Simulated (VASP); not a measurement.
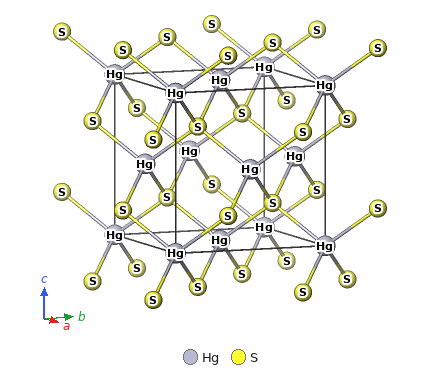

System HgS (space group F-43m, No. 216); source of the atomic positions: the end point of a relaxation with VASP Kohn-Sham DFT of a periodic cell, PBEsol with D3(BJ), VASP PAW PBE potentials, recommended (VASP 6.6.1).

Bonds are taken as Hg–S below 2.8 Å; no other contact counts. The graph is simplified in the usual way: terminal and isolated atoms are pruned, two-connected atoms become edges.

### What kind of net remains, and which atoms are its nodes?

A uninodal 4-connected, three-periodic net: Hg and S are 4-connected nodes.

### Name the underlying net.

It is the dia net, known from diamond, zinc blende and cristobalite.

### Is the net interpenetrated?

It is a single net, without interpenetration.

### How many nodes does the smallest cycle have?

Six.

The simplified net, drawn on the atoms' positions. Nodes are coloured by element. Edges to nodes outside the piece are drawn as stubs.

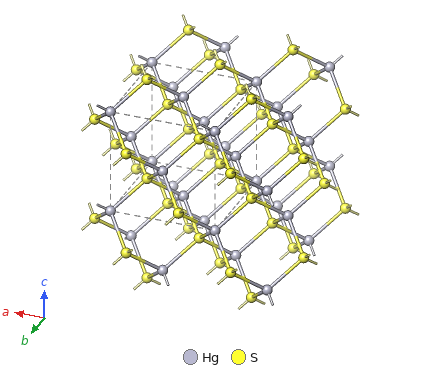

Run time: the PBEsol+D3(BJ) cell relaxation behind this (2 atoms in its input) took 30 s on one MPI rank of Intel Xeon Platinum 8488C (Sapphire Rapids). Launch command: `mpirun -np 1 vasp_std > vasp.out`. The host was shared with other jobs, which can slow a run.
